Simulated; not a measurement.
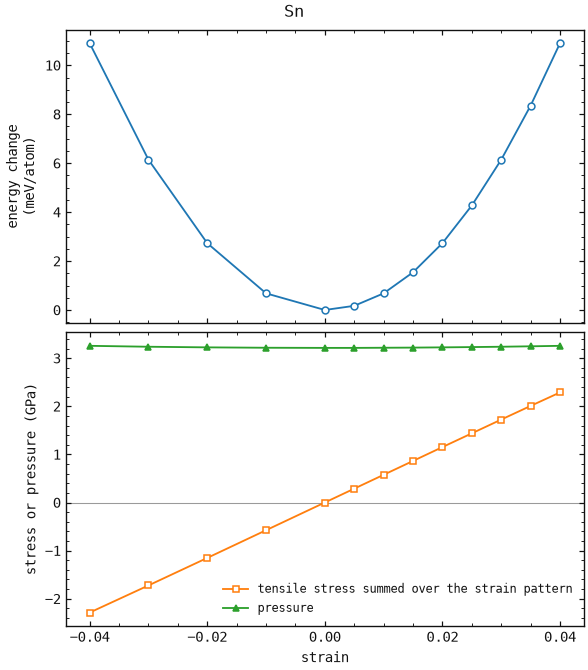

Energy change, tensile stress summed over the strain pattern and pressure against strain for Sn, space group Fd-3m (No. 227).

The points at strain −0.03, −0.01, 0.02 and 0.04 follow from computed ones by symmetry.

The energy change is 10.90 meV/atom at strain −0.040 and 10.90 meV/atom at 0.040; the lowest computed point is at strain 0.000 (0.00 meV/atom). The tensile stress summed over the strain pattern rises from −2.288 GPa at strain −0.040 to 2.288 GPa at 0.040, and changes sign near 0.000. The pressure goes from 3.257 GPa at strain −0.040 to 3.257 GPa at 0.040, not monotonically, with a low of 3.214 GPa at 0.000. The slope of tensile stress is 57.7 GPa.

How it was computed, with an electronic-structure code: homogeneous strain of a crystal along one Voigt pattern with engineering shear, fractional coordinates fixed, by plane-wave density functional theory with PAW datasets, free energies less that of the undisturbed cell, pressure positive in compression; scalar-relativistic. Level: PBE, no spin polarisation.

wave cutoff 420 eV; k mesh 12×12×12; occupations Gaussian; smearing width 0.15 eV; k shift (0, 0, 0) (mesh steps); start as given; strain pattern (1, -1, 0, 0, 0, 0) (xx yy zz yz xz xy with engineering shear).

Structure:
```
CELL_PARAMETERS angstrom
0.00000 3.24560 3.24560
3.24560 0.00000 3.24560
3.24560 3.24560 0.00000
ATOMIC_POSITIONS crystal
Sn 0.50000 0.50000 0.50000
Sn 0.75000 0.75000 0.75000
```

Caveats: reference crystal is not relaxed.

Cost: 9 of the runs behind this (PBE single point; inputs of 2 atoms) took 3.2 to 26 s of wall time each (median 20 s), on one thread of Arm Neoverse V1 or Intel Xeon 6975P-C (Granite Rapids). Launch command: `dft run input.yaml --threads 1 --pin off --max-ram 2560MiB --backend cpu --events-out ev --progress --plain --runs-dir out`. The hosts were shared with other jobs. The program was a development build.
